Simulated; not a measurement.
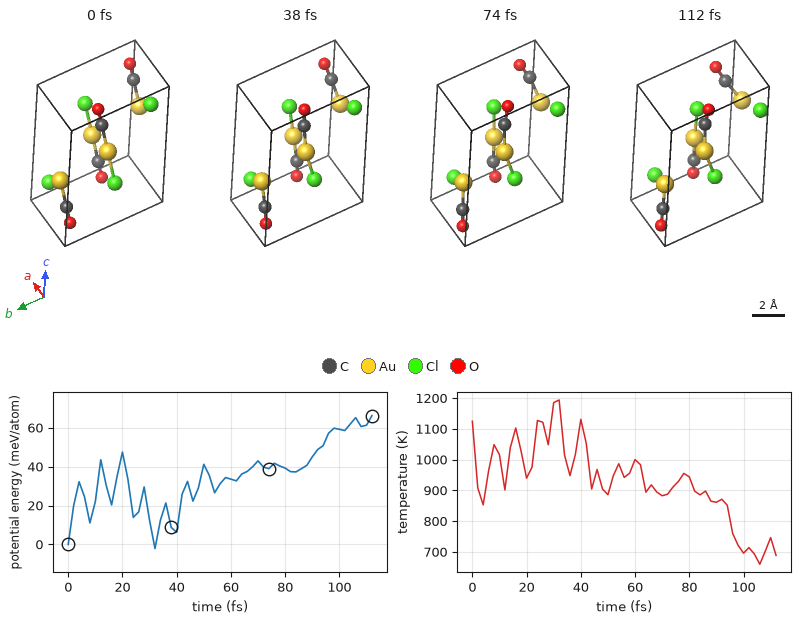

Molecular dynamics of a 16-atom cell of AuCClO (set up in Cmcm), 112 fs long. Frames and the history of the run. A ball-and-stick model of the simulation cell, seen from a free direction. Bonds to atoms that aren't drawn are left out.

These are results of DFT PBEsol, scalar-relativistic, plane waves, PAW, not measurements. Set-up: plane-wave cutoff 420 eV; k-point mesh 2 × 2 × 1; Fermi-Dirac smearing 0.103 eV; volume 1.04 times that of the reference cell; Langevin thermostat (NVT); set temperature 1200 K; time step 2 fs; friction 0.005 per fs.

Q: What do the frames and curves show?

A: The mean temperature in the second half is 849 K (standard deviation 101 K). The potential energy still changes at the end, so equilibrium isn't shown. The potential energy in the second half lies on average 46.1 meV per atom above the first frame. The mean pressure there is −0.5 GPa. In the second half of the run the atoms are, in the root-mean-square, this far from where they began (common drift taken out): O 0.64 Å, Cl 0.56 Å, C 0.38 Å, Au 0.35 Å. The run lasts only 112 fs, too short to tell vibration from diffusion.

The run took 70 s on 4 threads of Intel(R) Xeon(R) 6975P-C (Granite Rapids) (shared host), peak memory 0.83 GiB.
